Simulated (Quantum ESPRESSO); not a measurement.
## Energy of Nb along an even scaling of the cell

System: Nb (Im-3m, 1 atom in the cell).
Method: Kohn-Sham DFT of a periodic cell, PBEsol, GBRV 1.5 PBEsol, no spin polarisation (Quantum ESPRESSO 7.5).

The 7 runs differ only in the geometry, by an even scaling of the cell at fixed fractional positions. The structure derives from an entry of the Crystallography Open Database.

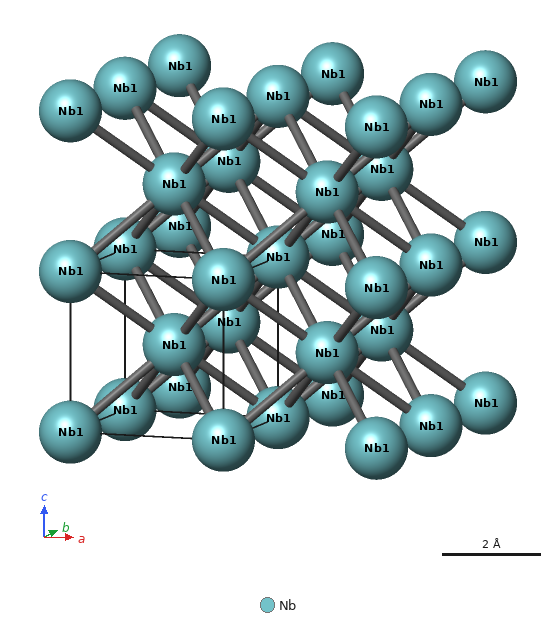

Figure 1. The structure of run 4 (ball-and-stick view of the cell 2 times as large as that of the calculation, set on its symmetry axes, repeated 2 × 2 × 2, seen slightly off an axis; atoms are numbered from 1 in the order of the input). An atom can appear more than once, as a periodic image.

### The input of run 4
```
&CONTROL
  calculation = 'scf'
  prefix = 'pwscf'
  outdir = './tmp'
  pseudo_dir = './pseudo'
  tprnfor = .true.
  tstress = .true.
  disk_io = 'low'
/
&SYSTEM
  ibrav = 0
  nat = 1
  ntyp = 1
  ecutwfc = 45
  ecutrho = 360
  nbnd = 12
  occupations = 'smearing'
  smearing = 'fd'
  degauss = 0.00367493
/
&ELECTRONS
  conv_thr = 2d-10
  electron_maxstep = 120
  mixing_beta = 0.5
/
ATOMIC_SPECIES
Nb    92.9064 nb_pbesol_v1.uspp.F.UPF
CELL_PARAMETERS angstrom
  -1.6639500000    1.6639500000    1.6639500000
   1.6639500000   -1.6639500000    1.6639500000
   1.6639500000    1.6639500000   -1.6639500000
ATOMIC_POSITIONS crystal
Nb     0.0000000000    0.0000000000    0.0000000000
K_POINTS automatic
11 11 11 0 0 0
```

### File pp_density.in of run 4
```
&INPUTPP
  prefix = 'pwscf'
  outdir = './tmp'
  filplot = 'density.dat'
  plot_num = 0
/
&PLOT
  nfile = 1
  filepp(1) = 'density.dat'
  iflag = 3
  output_format = 6
  fileout = 'density.cube'
/
```

### File pp_potential.in of run 4
```
&INPUTPP
  prefix = 'pwscf'
  outdir = './tmp'
  filplot = 'potential.dat'
  plot_num = 11
/
&PLOT
  nfile = 1
  filepp(1) = 'potential.dat'
  iflag = 3
  output_format = 6
  fileout = 'potential.cube'
/
```

Command:
```bash
OMP_NUM_THREADS=1 mpirun -n 2 pw.x -nk 2 -in pw.in > pw.out
OMP_NUM_THREADS=1 mpirun -n 1 pp.x -in pp_density.in > pp_density.out
OMP_NUM_THREADS=1 mpirun -n 1 pp.x -in pp_potential.in > pp_potential.out
```

Lattice vectors (Å) and fractional positions of run 4:
```
  -1.663950    1.663950    1.663950
   1.663950   -1.663950    1.663950
   1.663950    1.663950   -1.663950
Nb  0.000000  0.000000  0.000000
```

Run 3 has the same physical settings and fractional positions; its lattice vectors (Å) are:
```
  -1.652782    1.652782    1.652782
   1.652782   -1.652782    1.652782
   1.652782    1.652782   -1.652782
```

### Results, with one run withheld

| run | volume per atom (Å³) | free energy per atom, from the lowest run given (meV) | pressure (GPa) |
| --- | --- | --- | --- |
| 1 | 17.322 | 1.49 | 2.27 |
| 2 | 17.691 | 0.00 | −1.55 |
| 3 | 18.060 | ? | ? |
| 4 | 18.428 | 21.69 | −8.31 |
| 5 | 18.797 | 43.57 | −11.26 |
| 6 | 19.165 | 71.95 | −13.93 |
| 7 | 19.534 | 106.18 | −16.36 |

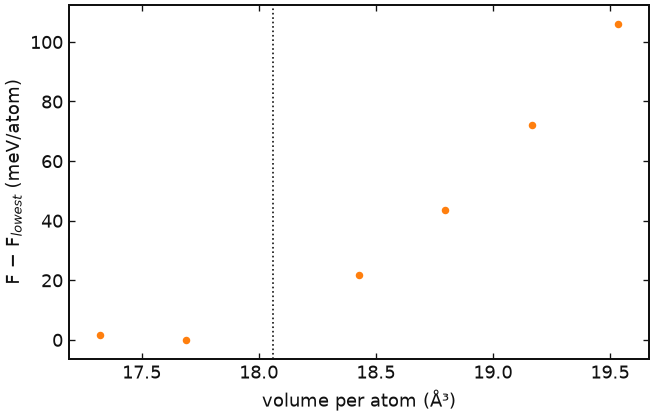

Figure 2. Free energy per atom of the runs given; the dotted line marks run 3.

Estimate the energy of run 3 from the others.

A cubic polynomial in V^(−2/3) (the Birch–Murnaghan form), fitted to the 6 runs given, misses them by at most 0.06 meV per atom. With x = V^(−2/3) − 0.14316 Å⁻², it reads F = 23.416 − 10000 x + 1.0563e+06 x² − 2.3064e+06 x³ (meV per atom). At run 3 it gives 6.97 meV per atom, and the run itself gives 6.97. The slope of the fit gives a pressure −dF/dV of −4.78 GPa there, and the run prints −5.07 GPa. The two needn't agree exactly: the fit is approximate, and the printed stress carries an error of its own. The fit has its minimum at 17.569 Å³ per atom, where V d²F/dV² gives 182 GPa: the bulk modulus at this level, since symmetry fixes the shape and the positions.

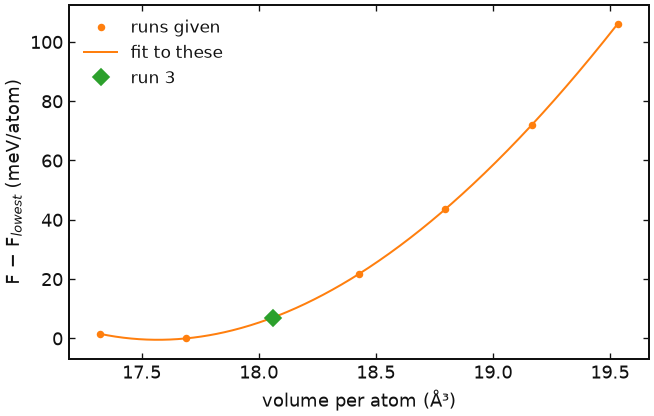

Figure 3. The fit and the withheld run.

### Some lines of the output (run 3)
```
[...]
     unit-cell volume          =     121.8719 (a.u.)^3
     number of k points=    56  Fermi-Dirac smearing, width (Ry)=  0.0037
     total energy              =    -117.91328089 Ry
     total energy              =    -117.92582688 Ry
     total energy              =    -117.92617533 Ry
     total energy              =    -117.92619260 Ry
     total energy              =    -117.92619616 Ry
     total energy              =    -117.92619638 Ry
     the Fermi energy is    17.7289 ev
!    total energy              =    -117.92619638 Ry
     The total energy is F=E-TS. E is the sum of the following terms:
     Computing stress (Cartesian axis) and pressure
          total   stress  (Ry/bohr**3)                   (kbar)     P=      -50.72
```

Time and hardware: 7 timed runs behind this (PBEsol single point) took 4.3 to 6 s of wall time each (median 4.4 s), on 2 MPI ranks of Arm Neoverse V1. The hosts were shared with other jobs.
